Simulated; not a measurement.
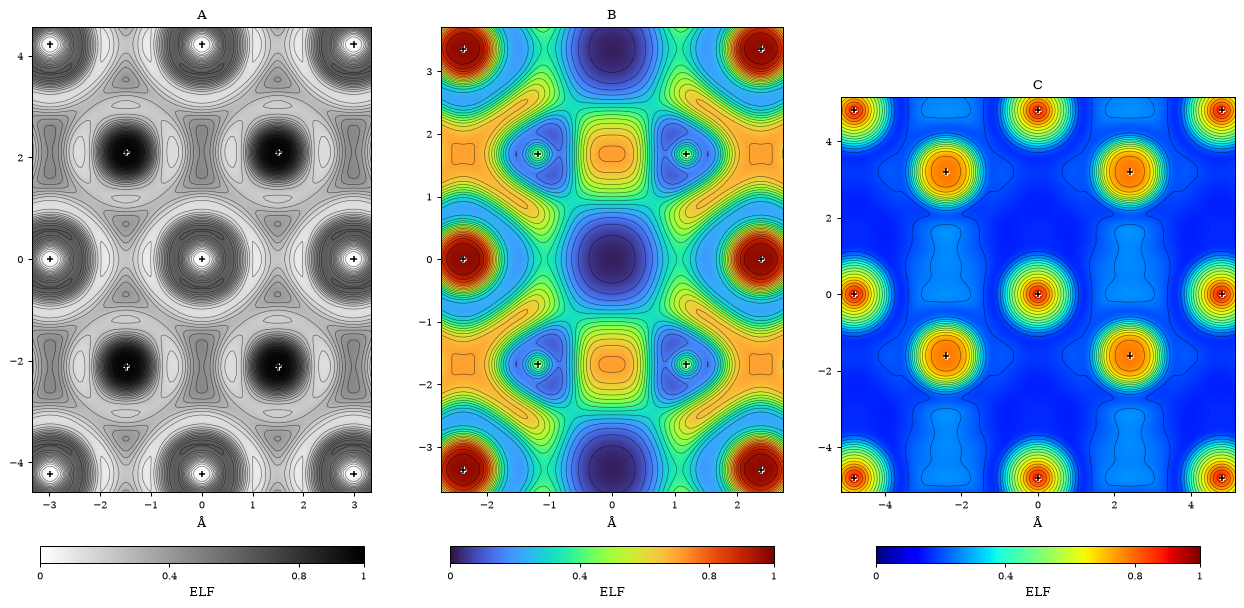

The electron localisation function of 3 systems, each on a plane through atoms (crosses mark nuclei in the plane).

All numbers below come from DFT, PBE, PAW with the program's default frozen-core files, scalar-relativistic.

System 1: AgRh, the (110) plane of the conventional cell. Space group P-6m2; a structure from a database of computed crystals, not necessarily the ambient phase; computed pressure about −2 GPa in this cell; spin-polarised.

```
CELL_PARAMETERS angstrom
2.77759 0.00000 0.00000
-1.38879 2.40546 0.00000
0.00000 0.00000 4.80860
ATOMIC_POSITIONS crystal
Ag 0.00000 0.00000 0.50000
Rh 0.66667 0.33333 0.00000
```

System 2: CoSi2, the (110) plane of the conventional cell. Space group Fm-3m; computed pressure about 140 GPa in this cell; computed without spin polarisation.

```xyz
12
Lattice="4.7556 0.0000 0.0000 0.0000 4.7556 0.0000 0.0000 0.0000 4.7556" Properties=species:S:1:pos:R:3 pbc="T T T"
Co    0.0000    0.0000    0.0000
Co    2.3778    2.3778    0.0000
Co    2.3778    0.0000    2.3778
Co    0.0000    2.3778    2.3778
Si    1.1889    1.1889    1.1889
Si    3.5667    3.5667    1.1889
Si    3.5667    1.1889    3.5667
Si    1.1889    3.5667    3.5667
Si    3.5667    1.1889    1.1889
Si    1.1889    3.5667    1.1889
Si    1.1889    1.1889    3.5667
Si    3.5667    3.5667    3.5667
```

System 3: TiCo, the (011̄) plane of the conventional cell. Space group Pm-3m; a structure from a database of computed crystals, not necessarily the ambient phase; spin-polarised.

```yaml
crystal:
  lattice:
    - [2.98611, 0.00000, 0.00000]
    - [0.00000, 2.98611, 0.00000]
    - [0.00000, 0.00000, 2.98611]
  atoms:
    - { symbol: Ti, position: [0.00000, 0.00000, 0.00000] }
    - { symbol: Co, position: [0.50000, 0.50000, 0.50000] }
```

**Which map belongs to which system?**

Panel A is system 3, TiCo: the plane holds Ti and Co. Ti–Co (2.59 Å): the ELF is about 0.25 at the midpoint; no localised pair shows between them. Panel B is system 2, CoSi2: the plane holds Co and Si. Co–Si (2.06 Å): the ELF peaks at about 0.65 in the valence shell of Si, 0.8 Å from its nucleus, and is about 0.45 at the midpoint. Panel C is system 1, AgRh: the plane holds Ag and Rh. Ag–Rh (2.89 Å): the ELF is about 0.20 at the midpoint; no shared electron pair shows on this line.

Timing: 3 timed runs behind this (inputs of 2 to 3 atoms) took 1.8 to 26 s of wall time each, on 1 to 2 threads of Arm Neoverse V1. Launch command of the longest: `dft run input.yaml --threads 1 --pin off --max-ram 3072MiB --backend cpu --events-out ev --progress --plain --runs-dir out`. The hosts were shared, so the times are rough. The program was a development build.
